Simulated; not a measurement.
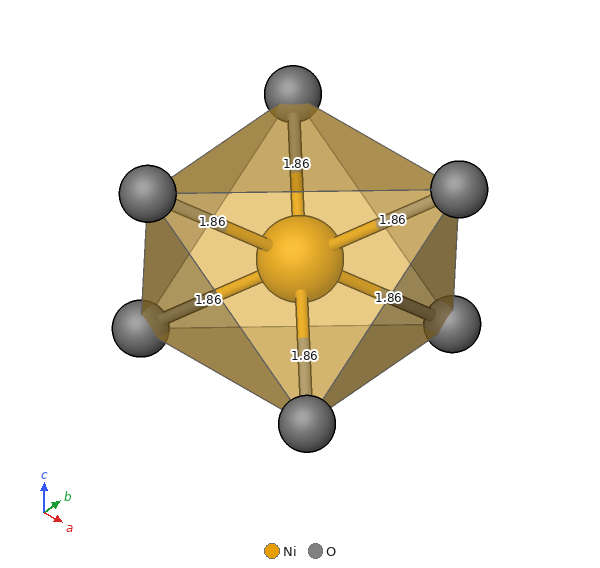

Coordination of Ni in NiO₂ (R-3m); bond lengths in Å. The shape measure S (0 to 100) is the computed least-squares distance from an ideal polyhedron; S = 0 means ideal. Origin: coordinates from a relaxation at fixed volume with DFT PBE+U+D3(BJ), scalar-relativistic, plane waves, PAW.

**What geometry does the central atom have?**

NiO6: a slightly distorted octahedron (coordination number 6, S = 0.62; next best trigonal prism, S = 16.5).

**Does the central atom sit at the centroid of its ligands?**

Yes, to within 0.01 Å; the site symmetry is -3m.

Time and hardware: the PBE+U+D3(BJ) fixed-volume relaxation behind this (3 atoms in its input) took 41 s on one thread of Intel Xeon 6975P-C (Granite Rapids). The host was shared with other jobs. The program was a development build.
